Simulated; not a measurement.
What is the Fermi surface of BiPt (space group P6_3/mmc, No. 194)?

Input

```yaml
crystal:
  lattice:
    - [4.315, 0.0, 0.0]
    - [-2.1575, 3.73689962, 0.0]
    - [0.0, 0.0, 5.49]
  atoms:
    - { symbol: Bi, position: [0.33333333, 0.66666667, 0.25] }
    - { symbol: Bi, position: [0.66666667, 0.33333333, 0.75] }
    - { symbol: Pt, position: [0.0, 0.0, 0.0] }
    - { symbol: Pt, position: [0.0, 0.0, 0.5] }
basis:
  ecutwfc: 420
kpoints:
  mp_grid: { grid: [12, 12, 8] }
hamiltonian:
  xc: pbe
scf:
  occupations: { method: gaussian, width: 0.05 }
output:
  forces: true
  eigenvalues: true
  eigenstates:
    nscf_kmesh: { grid: [18, 18, 12] }
    top_band: c12
    de_dk: true
    localisation: true
  stress: true
checkpoint:
  write: ck
  compress: false
  write_wavefunctions: false
  write_every: 100000
magnetization:
  noncollinear: true
  spin_orbit: true
```

Launched as:

```sh
dft run input.yaml --threads 1 --pin off --max-ram 3072MiB --backend cpu --events-out ev --progress --plain --runs-dir out
```

Computed with DFT PBE, spin-orbit coupling, plane waves, PAW; levels and slopes on a dense k mesh at the converged density. Non-magnetic. With an inversion centre and no moment every band is doubly degenerate; a pair is shown and named once. The levels come from a k mesh of 18×18×12 points. Cell and positions as given, without relaxation (residual pressure 8 GPa).

Three doubly degenerate bands cross the Fermi level; this is a three-dimensional metal. The density of states at the Fermi level is 1.8 states/eV per primitive cell. The intraband plasma frequencies along the cartesian axes x, y and z of the cell as given are 6.1, 6.1 and 5.0 eV.

Band pair 63/64: one hole pocket centred at Γ (2.4 % of the zone); mean Fermi speed 7.5 × 10⁵ m/s.
Band pair 65/66: an open network that joins neighbouring zones in all directions (the band is filled at K, H and M and empty at Γ, A and L); mean Fermi speed 7.5 × 10⁵ m/s.
Band pair 67/68: three electron pockets centred at M (each 4.1 % of the zone) and two open electron tubes parallel to Γ–A; mean Fermi speed 8.7 × 10⁵ m/s; weight Pt (60 %) and Bi (40 %).
A pocket cut by a face of the zone is counted once with the part on the opposite face.
Weights are shares of the states' density in the atoms' Voronoi cells.

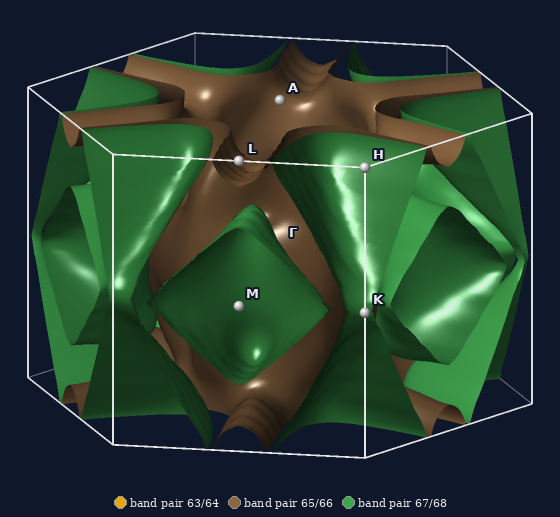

Each colour is one band. The brighter face of a sheet looks towards empty states.

Necks and pockets thinner than about two mesh steps aren't resolved, so separate pockets may in truth be joined.

Time and hardware: the run behind this (4 atoms in its input) took 21 min of wall time on one thread of Arm Neoverse N1, with a peak memory of 1.6 GiB. The host was shared, so the time is rough. The program was a development build.
